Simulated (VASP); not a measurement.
## Rh: 7 runs along one coordinate

System: Rh (Fm-3m, 1 atom in the cell).
Method: Kohn-Sham DFT of a periodic cell, PBEsol, VASP PAW PBE potentials, recommended, no spin polarisation (VASP 6.6.1).

The 7 runs differ only in the geometry, by an even scaling of the cell at fixed fractional positions. The structure derives from an entry of the Crystallography Open Database.

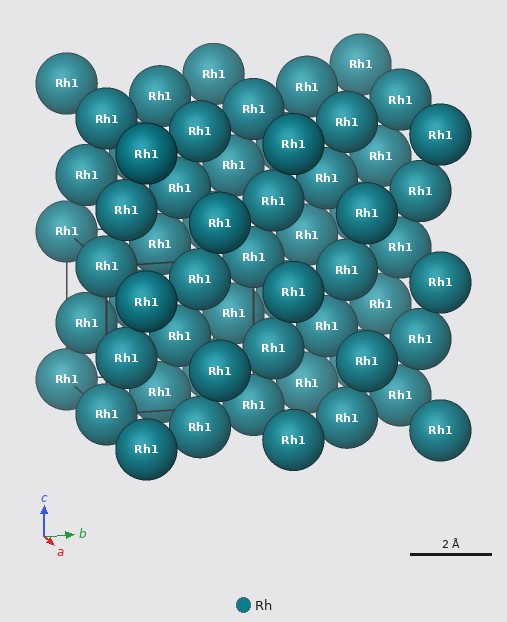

Figure 1. The structure of run 4 (spheres-only view of the cell 4 times as large as that of the calculation, set on its symmetry axes, repeated 2 × 2 × 2, seen slightly off an axis; atoms are numbered from 1 in the order of the input).

**INCAR of run 4**
```
SYSTEM = Rh
  PREC = Accurate
  ENCUT = 520
  EDIFF = 1E-7
  ISMEAR = -1
  SIGMA = 0.05
  LREAL = .False.
  LASPH = .True.
  NELM = 100
  ALGO = Normal
  ISIF = 2
  LWAVE = .False.
  LCHARG = .False.
  GGA = PS
  NBANDS = 14
```

**KPOINTS of run 4**
```
Automatic mesh
0
Gamma
  12 12 12
  0 0 0
```

**POSCAR of run 4**
```
Rh
1.0
    0.0000000000      1.8978500000      1.8978500000
    1.8978500000      0.0000000000      1.8978500000
    1.8978500000      1.8978500000      0.0000000000
Rh
1
Direct
    0.0000000000      0.0000000000      0.0000000000
```

Command:
```bash
cat potpaw_PBE.64/Rh_pv/POTCAR > POTCAR
mpirun -np 1 vasp_std > vasp.out
```

Lattice vectors (Å) and fractional positions of run 4:
```
   0.000000    1.897850    1.897850
   1.897850    0.000000    1.897850
   1.897850    1.897850    0.000000
Rh  0.000000  0.000000  0.000000
```

Run 3 differs from it as follows:
```diff
-    0.0000000000      1.8978500000      1.8978500000
-    1.8978500000      0.0000000000      1.8978500000
-    1.8978500000      1.8978500000      0.0000000000
+    0.0000000000      1.8851123679      1.8851123679
+    1.8851123679      0.0000000000      1.8851123679
+    1.8851123679      1.8851123679      0.0000000000
```

**Results, with one run withheld**

| run | volume per atom (Å³) | free energy per atom, from the lowest run given (meV) | pressure (GPa) |
| --- | --- | --- | --- |
| 1 | 12.851 | 29.53 | 16.34 |
| 2 | 13.125 | 8.02 | 8.78 |
| 3 | 13.398 | ? | ? |
| 4 | 13.671 | 0.00 | −3.80 |
| 5 | 13.945 | 10.82 | −9.01 |
| 6 | 14.218 | 30.01 | −13.60 |
| 7 | 14.492 | 56.54 | −17.65 |

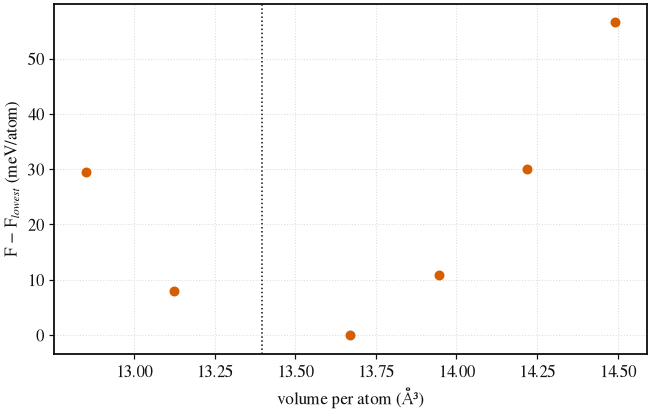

Figure 2. Free energy per atom of the runs given; the dotted line marks run 3.

Estimate the energy of run 3 from the others.

A cubic polynomial in V^(−2/3) (the Birch–Murnaghan form), fitted to the 6 runs given, misses them by at most 0.04 meV per atom. With x = V^(−2/3) − 0.17469 Å⁻², it reads F = 0.62679 − 3066 x + 8.8595e+05 x² + 2.9316e+06 x³ (meV per atom). At run 3 it gives −1.33 meV per atom, and the run itself gives −1.36. The slope of the fit gives a pressure −dF/dV of 2.22 GPa there, and the run prints 2.10 GPa. The two needn't agree exactly: the fit is approximate, and the printed stress carries an error of its own. The fit has its minimum at 13.497 Å³ per atom, where V d²F/dV² gives 296 GPa: the bulk modulus at this level, since symmetry fixes the shape and the positions.

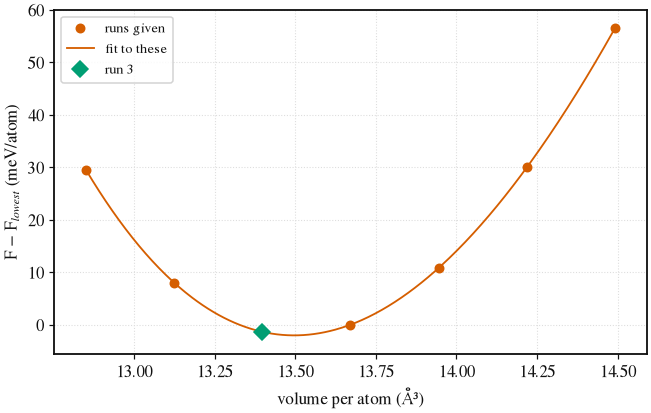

Figure 3. The fit and the withheld run.

**OSZICAR and lines of OUTCAR (run 3)**
```
N       E                     dE             d eps       ncg     rms          rms(c)
DAV:   1     0.122118139787E+03    0.12212E+03   -0.89214E+03  2024   0.116E+03
DAV:   2    -0.714593681318E+01   -0.12926E+03   -0.12349E+03  2208   0.345E+02
DAV:   3    -0.877873480695E+01   -0.16328E+01   -0.16305E+01  2430   0.423E+01
DAV:   4    -0.878458037738E+01   -0.58456E-02   -0.58453E-02  2280   0.260E+00
DAV:   5    -0.878462855033E+01   -0.48173E-04   -0.48173E-04  2352   0.208E-01    0.117E+01
DAV:   6    -0.817491432809E+01    0.60971E+00   -0.96510E-01  2118   0.139E+01    0.372E+00
DAV:   7    -0.815083870386E+01    0.24076E-01   -0.22925E-02  2316   0.191E+00    0.166E+00
DAV:   8    -0.814590709354E+01    0.49316E-02   -0.44526E-03  2136   0.921E-01    0.263E-01
DAV:   9    -0.814566218539E+01    0.24491E-03   -0.14970E-04  2112   0.172E-01    0.220E-02
DAV:  10    -0.814566682984E+01   -0.46444E-05   -0.23486E-06  2274   0.185E-02    0.542E-03
DAV:  11    -0.814566707451E+01   -0.24467E-06   -0.38981E-07  2256   0.880E-03    0.377E-04
DAV:  12    -0.814566702518E+01    0.49328E-07   -0.59348E-09  1044   0.114E-03
   1 F= -.81456670E+01 E0= -.81417459E+01  d E =-.784229E-02
[... from OUTCAR:]
  free energy    TOTEN  =        -8.14566703 eV
  energy without entropy =       -8.13782474  energy(sigma->0) =       -8.14174588
 E-fermi :  12.2481     XC(G=0): -14.3879     alpha+bet :-19.2775
  free  energy   TOTEN  =        -8.1456670252 eV
  energy  without entropy=       -8.1378247355  energy(sigma->0) =       -8.14174588
```

Wall time of the runs: PBEsol single point, 13 s; PBEsol equation of state (6 runs), 12 to 19 s each. They ran on one MPI rank of Intel Xeon Platinum 8375C (Ice Lake). This isn't a like-for-like benchmark. The hosts were shared, so the times are rough.
